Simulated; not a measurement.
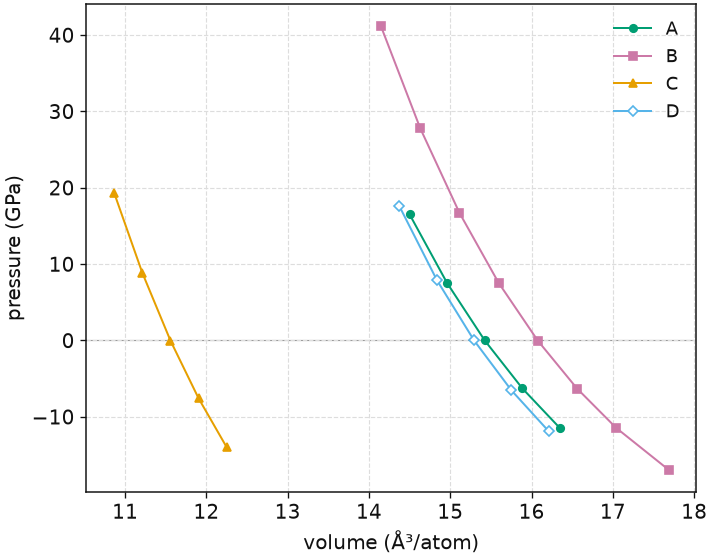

The figure shows the pressure against volume, with one curve for each compound, for AgPt₃, ScPt₃, SnPt₃ and TaCo₃ (all in space group Pm-3m (No. 221)). The labels are replaced by letters.

Method: third-order Birch-Murnaghan fit to density functional energies at scaled volumes of the given relaxed cell, shape and atoms relaxed at each volume (as far as symmetry leaves them free); energies count from the fitted minimum; plane waves with PAW datasets, Γ-centred k mesh. Level: PBEsol, no spin polarisation.

wave cutoff 420 eV; occupations Gaussian; smearing width 0.1 eV.

### Which letter stands for which compound?

A: ScPt3; B: SnPt3; C: TaCo3; D: AgPt3.

Keep in mind: no spin polarisation, a magnetic state may lie lower (TaCo3).

Time and hardware: 23 of the runs behind this (inputs of 4 atoms) took 6.8 to 69 s of wall time each (median 14 s), on one thread of various Arm Neoverse and Intel Xeon processors. The hosts were shared, and the program was a development build.
